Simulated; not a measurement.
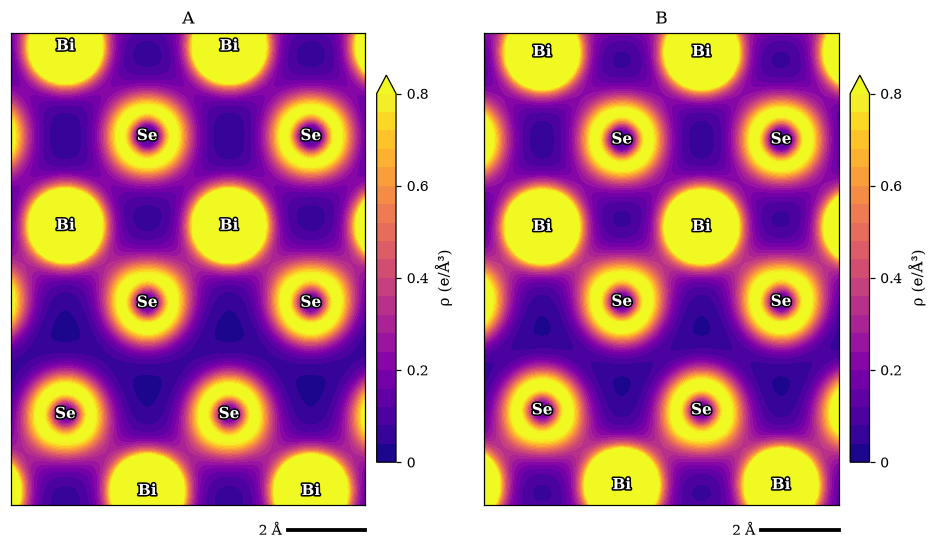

Bi$_{2}$Se$_{3}$. The valence charge density (pseudo) of two cells that differ in size, on the (111) plane of each (indices in the axes of the calculation cell), at one length scale and on one colour scale; one has 27.2 and the other 29.5 Å³ an atom.

Method: Kohn-Sham DFT of a periodic cell, PBE, built-in PAW large core.

> Which panel shows the smaller cell, and what does the compression change?

Panel B is the smaller cell, by 8 % in volume. From the larger cell to the smaller, the shortest Bi–Se contact goes from 2.89 to 2.81 Å, and the density at its midpoint from 0.32 to 0.36 e/Å³; the pressure goes from 0.1 to 6 GPa.

Of two timed runs behind this (PBE single point; inputs of 5 atoms), the shorter took 12 s of wall time and the longer 14 s, on 2 threads of Arm Neoverse V1. The hosts were shared, so the times are rough. The program was a development build.
